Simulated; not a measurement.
# Cu₂Se: what the fields show

```xyz
12
Lattice="5.8400 0.0000 0.0000 0.0000 0.0000 -5.8400 0.0000 5.8400 0.0000" Properties=species:S:1:pos:R:3 pbc="T T T"
Se    2.9200    0.0000   -2.9200
Se    0.0000    2.9200   -2.9200
Se    0.0000    0.0000    0.0000
Se    2.9200    2.9200    0.0000
Cu    0.0000    0.0000   -2.9200
Cu    2.9200    2.9200   -2.9200
Cu    2.9200    0.0000    0.0000
Cu    0.0000    2.9200    0.0000
Cu    4.3800    1.4600   -4.3800
Cu    1.4600    4.3800   -4.3800
Cu    1.4600    1.4600   -1.4600
Cu    4.3800    4.3800   -1.4600
```

Space group F-43m; computed pressure about −6 GPa in this cell; the program warned that a starting moment wasn't kept; spin-polarised, but the moments vanished.

The calculation used Kohn-Sham DFT of a periodic cell, r2SCAN with D3(BJ)-ATM, built-in PAW.

The density is the valence pseudo-density of a PAW calculation; it isn't the true density close to the nuclei.

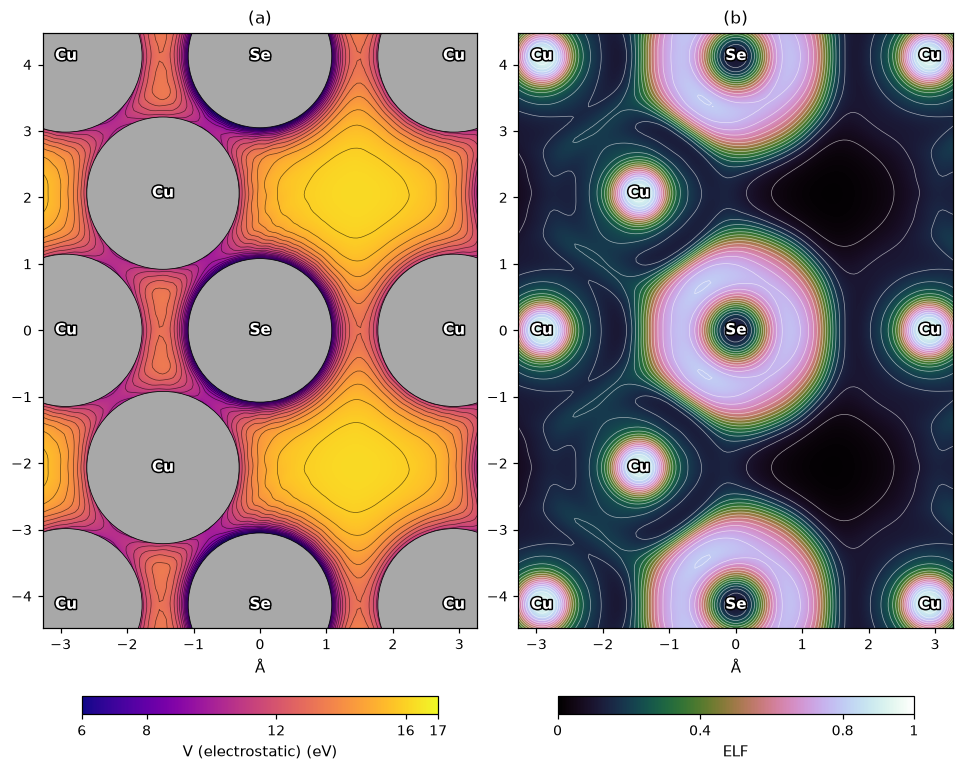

Figure 1. (a) electrostatic potential energy of an electron; (b) ELF on the (110) plane of the conventional cell. Grey discs cover the atomic cores in the potential map.

Question: What does the map show?

Answer: The section cuts through Se and Cu sites.
Cu–Se (2.53 Å): the ELF is about 0.45 at the midpoint.
Cu–Se (2.92 Å): the ELF is about 0.30 at the midpoint and 0.10 at its lowest between the atoms.
The features right at Cu lie inside the PAW spheres, where the map follows smoothed inner orbitals and isn't to be read closely.
Outside the cores the potential energy rises away from the atoms and is highest about 2.5 Å from the nearest atoms; its zero is arbitrary.

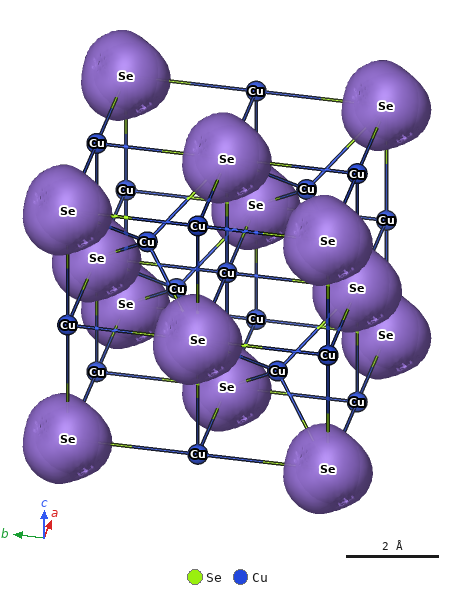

Figure 2. Isosurface of the ELF at 0.75 (purple), seen at an oblique angle. Only the valence region is drawn (cores and ρ < 0.01 e/Å³ removed). Sticks mark near contacts.

Question: What do the ELF domains correspond to?

Answer: The surface consists of four regions wrapped around Se (the valence shell of each), counted in one cell of 12 atoms. Any copies at cell faces, edges or corners count once.

Timing: the run behind this (3 atoms in its input) took 43 s on 2 threads of Arm Neoverse V2. The host was shared, so the time is rough. The program was a development build.
